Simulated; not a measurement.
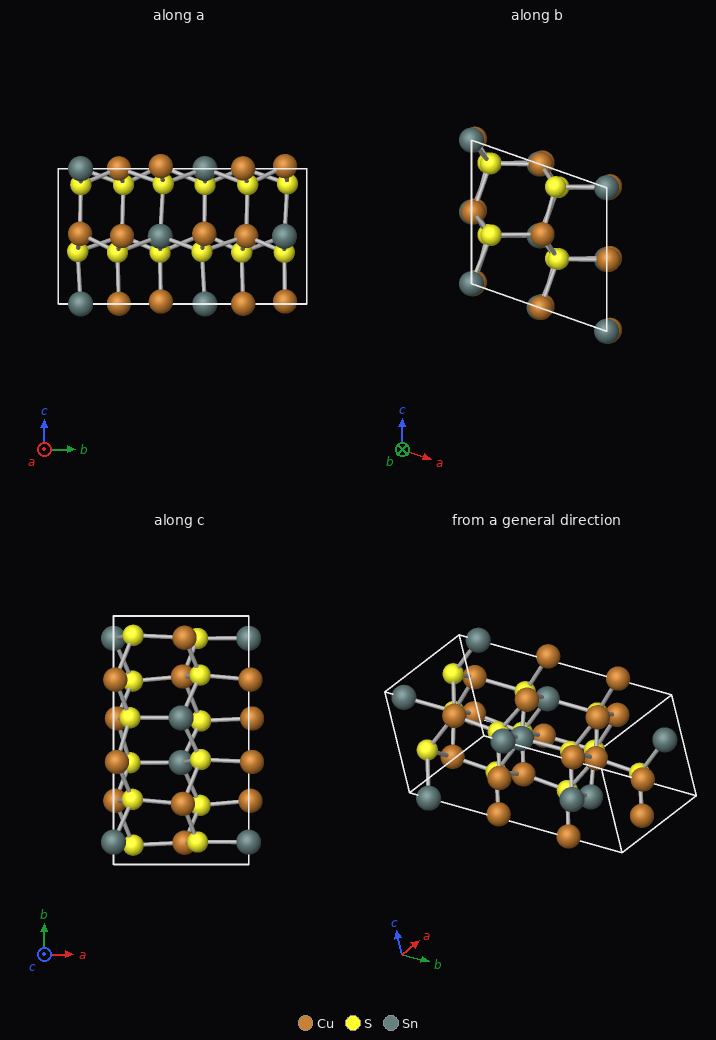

An orthographic ball-and-stick view of the structure, along the a axis, along the b axis, along the c axis and from a general direction. Lines trace the edges of the conventional unit cell.

Unit-cell dimensions: a = 6.626 Å, b = 11.491 Å, c = 6.638 Å, α = 90.00°, β = 109.39°, γ = 90.00°.

**Formula?**

Cu2SnS3. The cell holds 8 Cu, 4 Sn, 12 S, counting shared atoms by their share.

**To which lattice type does it belong?**

Base-centred monoclinic.

**Describe the coordination of Cu.**

Four S in a distorted tetrahedral arrangement at about 2.2 to 2.4 Å.

**In how many dimensions do the bonds extend?**

The bonds build a three-dimensional framework.

The structure is a structure as deposited in the Crystallography Open Database, scaled to 98.8 % of the listed volume; no relaxation was done. It went into a calculation with the program.

At this level of theory the cell isn't at rest (force components up to 1.2 eV/Å), so its distances can differ from those at equilibrium, the more so the softer the solid.

Cost: the run behind this (12 atoms in its input) took 3.6 min (wall time) on one thread (processor not recorded). Command: `dft run input.yaml --threads 1 --pin off --max-ram 2560MiB --backend cpu --events-out ev --progress --plain --runs-dir out`. The program was a development build.
